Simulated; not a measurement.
**Single-point calculation of Ta4C3**

- system: Ta4C3 (P4mm, 7 atoms in the cell)
- method: DFT PBEsol, scalar-relativistic, plane waves, PAW, no spin polarisation

The structure derives from a Materials Project entry. It belongs to a series of runs on one base structure; here: all C atoms moved -0.150 Å, as atom 5 towards its neighbour atom 2 (Ta) at 2.201 A. Figures and captions count atoms from 1; the log counts them from 0 in places.

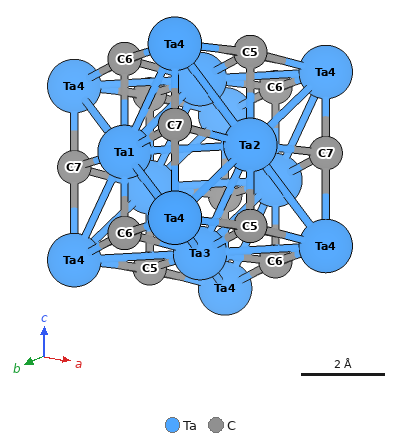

*The input geometry (ball-and-stick view of the cell of the calculation, seen at an oblique angle; atoms are numbered from 1 in the order of the input).*

Near neighbours in the crystal (not all of them lie inside the picture): Ta has 4 C at 2.05 to 2.35 Å and 12 Ta at 3.11 Å; Ta has 6 C at 2.05 to 2.35 Å and 12 Ta at 3.11 Å; C has 6 Ta at 2.05 to 2.35 Å.

### Summary

| quantity | value |
| --- | --- |
| outcome | converged |
| space group (tolerance 0.01 Å) | P4mm (99) |
| electrons treated | 64 |
| free energy | −39969.3187 eV |
| Fermi energy | 18.987 eV |
| gap on the k-point mesh | none (metallic) |
| pressure | 2.76 GPa |
| largest force (length of the vector) | 2.364 eV/Å |
| hardware | 2 threads of Intel Xeon @ 2.50GHz (Skylake/Cascade Lake), 192 GiB of memory available, shared host |
| wall time | 32 s (CPU time 60 s) |
| peak memory | 0.6 GiB |

Spin–orbit coupling is left out, which matters for Ta.

### Input file
```yaml
crystal:
  lattice:
    - [4.4026021986, 0.0, 0.0]
    - [0.0, 4.4026021986, 0.0]
    - [0.0, 0.0, 4.4026021986]
  atoms:
    - { symbol: Ta, position: [0.0, 0.5, 0.5] }
    - { symbol: Ta, position: [0.5, 0.0, 0.5] }
    - { symbol: Ta, position: [0.5, 0.5, 0.0] }
    - { symbol: Ta, position: [0.0, 0.0, 0.0] }
    - { symbol: C, position: [0.5, 0.0, 0.0340707593] }
    - { symbol: C, position: [0.0, 0.5, 0.0340707593] }
    - { symbol: C, position: [0.0, 0.0, 0.5340707593] }
basis:
  ecutwfc: 420
kpoints:
  mp_grid: { grid: [10, 10, 10] }
hamiltonian:
  xc: pbesol
scf:
  occupations: { method: gaussian, width: 0.15 }
output:
  forces: true
  stress: true
  eigenvalues: true
  write_density: true
  write_potential: true
  elf: true
  volumetric_format: npy
```

Launched with:
```bash
dft run input.yaml --threads 2 --pin off --max-ram 5120MiB --backend cpu --events-out ev --progress --plain --runs-dir out
```

### Output
```
Engine: dft, x86_64-unknown-linux-gnu
Pseudopotentials: kind: paw
Pseudopotential: Ta, paw, valence charge 13, recommended cutoff 420 eV (normal), Ta.paw
Pseudopotential: C, paw, valence charge 4, recommended cutoff 420 eV (normal), C.paw
Functional definition: PBEsol
  exchange = pbesol_x
  correlation = pbesol_c
Crystal: 7 atoms, lattice volume = 85.335 Å³
Basis set: ecut = 420 eV, 1743 PW (Γ), exchange–correlation on 60×60×60 points (8 copies of the dense FFT grid, shifted against one another)
Bands: 39, of which v1, the nominal top of the filled ones, is band 32 counted from 1 (31 counted from 0)
Symmetry: 8 space group operations
Space group: P4mm (ITA 99), of the structure as read, at distance tolerance 4.4e-5 Å
k-points: 126 of 1000 (time reversal used)
Non-local potential: Ta, projectors of the file, l = 0: 3, l = 1: 2, l = 2: 2, l = 3: 1
Non-local potential: C, projectors of the file, l = 0: 2, l = 1: 2, l = 2: 1
PAW form: soft (Blöchl's): semilocal exchange-correlation on the pseudo side does not see the compensation charge
PAW frozen core: Ta, regenerated for the run's functional, and the local potential with it (the file was generated under x = pbe(κ = 0.804, μ = 0.2195149727645171), c = pbe(β = 0.06672455060314922))
PAW frozen core: C, regenerated for the run's functional, and the local potential with it (the file was generated under x = pbe(κ = 0.804, μ = 0.2195149727645171), c = pbe(β = 0.06672455060314922))
PAW one-centre angular grid: Ta, 590 points (default); XC on 64 Gauss nodes
PAW one-centre angular grid: C, 110 points (default); XC on 64 Gauss nodes
Initial density: superposition of atomic densities (neutral atoms: chi_scale 0, normalization atom), corrected by the library's trained network
Initial wavefunctions: pseudopotential atomic-orbital guess
Functional: x = pbesol(κ = 0.804, μ = 0.12345679012345678), c = pbesol(β = 0.046)
SCF iter   1: F=—  HF=-39969.397956 eV  |F-HF|=—  |Δ(HF+E_count)|=         —  Δρ=1.39e-2  dr2=3.97e-1  ethr=1.77e-3  ⟨swp⟩=5.3  Hψ=19078  notcnv=0
preconditioner: auto → Kerker (q_TF=auto, 2.601 Å⁻¹)  [metal: Δε(μ)=0.005 eV  Ē_g=7.371 eV  σ=0.150 eV  W_gap=0.02  n_scr=26 (ndim 8)  ℏωp=22.7 eV  f_vac=0.000  D(μ)=3.46/eV (n_scr^D=26)]
SCF iter   2: F=—  HF=-39969.328200 eV  |F-HF|=—  |Δ(HF+E_count)|=   6.98e-2  Δρ=4.53e-3  dr2=4.34e-2  ethr=6.21e-4  ⟨swp⟩=1.3  Hψ=5978  notcnv=0  defer=3
SCF iter   3: F=—  HF=-39969.318989 eV  |F-HF|=—  |Δ(HF+E_count)|=   9.21e-3  Δρ=1.31e-3  dr2=2.02e-3  ethr=6.78e-5  ⟨swp⟩=2.0  Hψ=6004  notcnv=0  defer=3
SCF iter   4: F=—  HF=-39969.318670 eV  |F-HF|=—  |Δ(HF+E_count)|=   3.19e-4  Δρ=4.70e-4  dr2=1.60e-4  ethr=3.16e-6  ⟨swp⟩=2.0  Hψ=6414  notcnv=0  defer=3
SCF iter   5: F=—  HF=-39969.318635 eV  |F-HF|=—  |Δ(HF+E_count)|=   3.52e-5  Δρ=8.08e-5  dr2=5.01e-6  ethr=2.50e-7  ⟨swp⟩=2.0  Hψ=6674  notcnv=0  defer=3
SCF iter   6: F=—  HF=-39969.318689 eV  |F-HF|=—  |Δ(HF+E_count)|=   5.43e-5  Δρ=1.71e-5  dr2=2.84e-7  ethr=7.83e-9  ⟨swp⟩=2.1  Hψ=7036  notcnv=0  defer=19
SCF iter   7: F=-39969.318689 eV  HF=-39969.318689 eV  |F-HF|=1.99e-8  |Δ(HF+E_count)|=   3.32e-8  Δρ=4.50e-6  dr2=2.64e-8  ethr=1.56e-10  ⟨swp⟩=14.8  Hψ=34848  notcnv=0
SCF 1 converged in 7 iterations: F = -39969.318689 eV  dr2 = 2.64e-8
  greatest PAW one-centre occupation: 1.000 electrons in one spin orbital (limit 2), on the Ta atom at site 3 (counted from 0), in its partial waves of l = 0
```

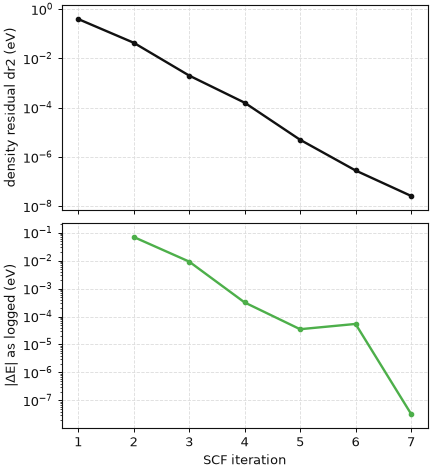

*Convergence of the self-consistent field: density residual dr2 and size of the energy change against the SCF iteration.*

The residual falls at every step.

```
SCF converged after 7 iterations
Free energy (F): -39969.318689 eV
Harris-Foulkes:  -39969.318689 eV  (|F-HF|=1.99e-8)
Internal energy: -39969.273968 eV  (E = F + TS)
E sigma→0 (E₀):  -39969.296328 eV
Entropy (-TS):   -0.044721 eV (-6.389 meV/atom)
Fermi energy:    18.986559 eV
--- Per-component energies (eV) ---
  E_band       = -324.716672
  E_kinetic    = 1740.546369
  E_local      = -2334.645088  (includes V_loc(G=0)·N_el)
  E_nonlocal   = 149.790058
  E_hartree    = 801.374794
  E_xc         = -1016.419582
  E_vxc        = -1000.170462  (∫ρ·V_xc dr)
  E_paw        = -33377.118157  (= ΣΔE_a)
  E_vpaw       = -482.985964  (= ΣTr[D̂ρ^β])
  E_aug_tail   = 0.000559  (compensation charges beyond the density's cutoff)
  E_ewald      = -5933.720808
  E_core_change = 0.917887  (= ΣΔE_core)
  E_smearing   = -0.044721  (= −TS)
  E_closure    = 0.000000  (closes the sum)
  Σ components = -39969.318689   (vs F -39969.318689, Δ=0.00e0)
--- Forces (eV/Å), atoms counted from 1 ---
  atom   1  Ta    -0.00000000     0.00000000     2.17916266
  atom   2  Ta    -0.00000000     0.00000000     2.17916266
  atom   3  Ta    -0.00000000     0.00000000     0.43951388
  atom   4  Ta    -0.00000000     0.00000000     1.66629198
  atom   5  C      0.00000000     0.00000000    -2.04983848
  atom   6  C      0.00000000     0.00000000    -2.04983848
  atom   7  C     -0.00000000     0.00000000    -2.36443420
  max |Σ_I F_I| component: 2.00e-5 eV/Å
--- Stress (GPa, compression-positive) ---
       -0.341948       0.000000       0.000000
        0.000000      -0.341948       0.000000
        0.000000       0.000000       8.971534
  P = ⅓ Tr σ = 2.7625 GPa (27.625 kbar)
--- Band table (eV; the first three rows and the last of 126) ---
  k-point 0: bands = ["-49.4036", "-48.8224", "-48.7668", "-48.7468", "-16.1916", "-16.1537", "-16.1537", "-15.5468", "-15.5272", "-15.5272", "-15.4602", "-15.4512", "-15.4512", "-15.0611", "-15.0255", "-15.0255", "4.8591", "6.5838", "6.5840", "14.2344", "14.6206", "14.6206", "15.0164", "15.3834", "15.3946", "15.3946", "17.6065", "17.6065", "17.6180", "17.8613", "18.0968", "18.0968", "18.4641", "19.3338", "19.3338", "20.4782", "21.1468", "22.5329", "22.8064"]
  k-point 1: bands = ["-49.4035", "-48.8214", "-48.7679", "-48.7468", "-16.1826", "-16.1478", "-16.1478", "-15.5479", "-15.5259", "-15.5259", "-15.4615", "-15.4546", "-15.4546", "-15.0738", "-15.0301", "-15.0301", "4.9539", "6.6328", "6.6596", "14.2565", "14.5870", "14.5870", "15.0729", "15.1605", "15.3652", "15.3652", "17.1454", "17.2490", "17.5146", "17.5146", "18.1955", "18.1955", "18.3397", "19.5226", "19.5226", "20.5182", "21.5237", "22.5774", "22.8663"]
  k-point 2: bands = ["-49.4032", "-48.8186", "-48.7710", "-48.7467", "-16.1582", "-16.1317", "-16.1317", "-15.5509", "-15.5259", "-15.5259", "-15.4648", "-15.4604", "-15.4604", "-15.1080", "-15.0426", "-15.0426", "5.2250", "6.7569", "6.8702", "14.0550", "14.5125", "14.5125", "14.9036", "15.2393", "15.2789", "15.2789", "16.1063", "16.1341", "17.3207", "17.3207", "18.0038", "18.4683", "18.4683", "19.9901", "19.9901", "20.6301", "21.5007", "22.4559", "23.3814"]
  k-point 125: bands = ["-49.4019", "-48.8090", "-48.7643", "-48.7643", "-16.2893", "-16.2658", "-16.2658", "-15.5666", "-15.5165", "-15.5165", "-15.5091", "-15.2621", "-15.2621", "-15.2400", "-14.9860", "-14.9566", "9.0462", "9.0745", "9.0745", "10.5374", "11.1665", "11.2481", "11.2481", "13.6723", "13.7138", "13.9303", "13.9652", "13.9652", "17.8786", "17.8786", "17.9368", "18.9292", "22.3680", "22.4080", "22.4080", "22.4245", "22.4955", "22.7545", "22.7545"]
```

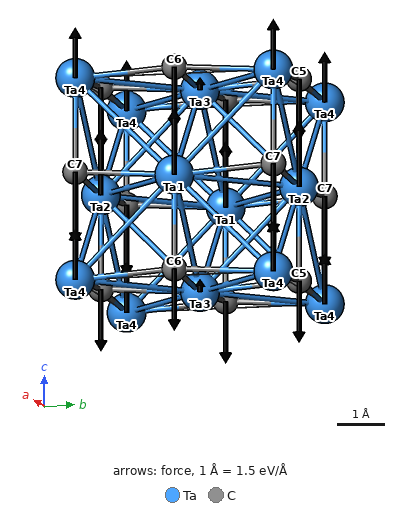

*Forces on the atoms as black arrows (ball-and-stick view of the cell of the calculation, seen at an oblique angle; atoms are numbered from 1 in the order of the input).*

The largest act on C7 (2.36 eV/Å); Ta1, Ta2 (2.18 eV/Å); C5, C6 (2.05 eV/Å); Ta4 (1.67 eV/Å). The geometry is not a stationary point of this energy.

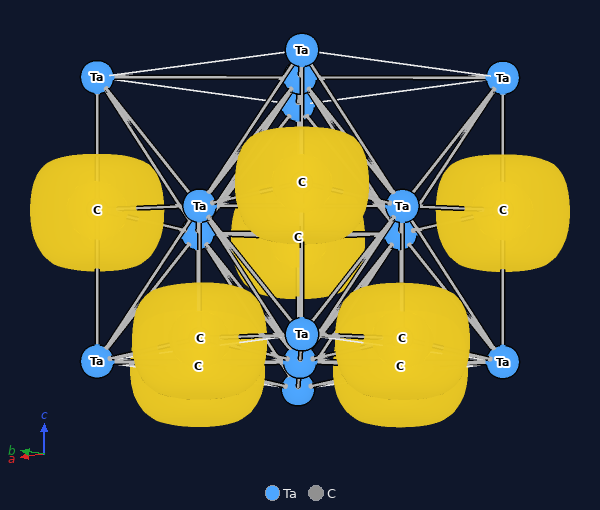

*Isosurface of the ELF at 0.6 (yellow), seen at an oblique angle. Only the valence region is drawn (cores and ρ < 0.01 e/Å³ removed). Sticks mark near contacts. The outline is the cell set on symmetry axes.*

Profiles from the grid: Ta–C (2.05 Å): the ELF peaks at about 0.80 in the valence shell of C, 0.6 Å from its nucleus, and drops to about 0.30 between the two atoms; no shared pair; the contact is polar. Ta–Ta (3.11 Å): the ELF is about 0.35 at the midpoint; no localised pair between them. The plotted fields are those of the smooth pseudo-waves, so they aren't physical inside the PAW spheres.

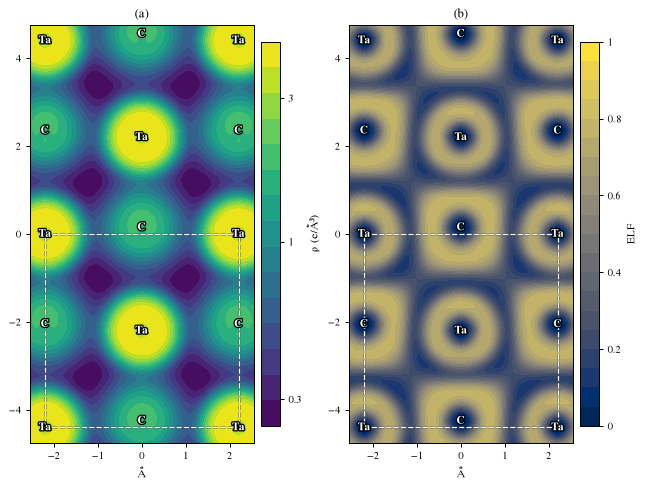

*(a) valence charge density (pseudo); (b) ELF on the (010) plane of the conventional cell.*

The section cuts through Ta and C sites. Ta–C (2.05 Å): the density is about 0.85 e/Å³ at the midpoint; the ELF peaks at about 0.80 in the valence shell of C, 0.6 Å from its nucleus, and drops to about 0.30 between the two atoms; a polar contact without a shared pair, in a metal. Ta–Ta (3.11 Å): ρ is about 0.26 e/Å³ halfway; the ELF is about 0.25 at the midpoint; no shared electron pair. Ta–C (2.21 Å): the density is about 0.59 e/Å³ at the midpoint; the ELF is about 0.25 at the midpoint; a polar contact without a shared pair, in a metal. Ta–C (2.35 Å): ρ at the midpoint is about 0.44 e/Å³; the ELF is about 0.20 at the midpoint; a polar contact without a shared pair, in a metal. Away from the nuclei the density in this plane falls to 0.24 e/Å³ at its lowest. The strong features right at Ta lie inside the PAW spheres (semicore, d or f shells) and say nothing about bonding.
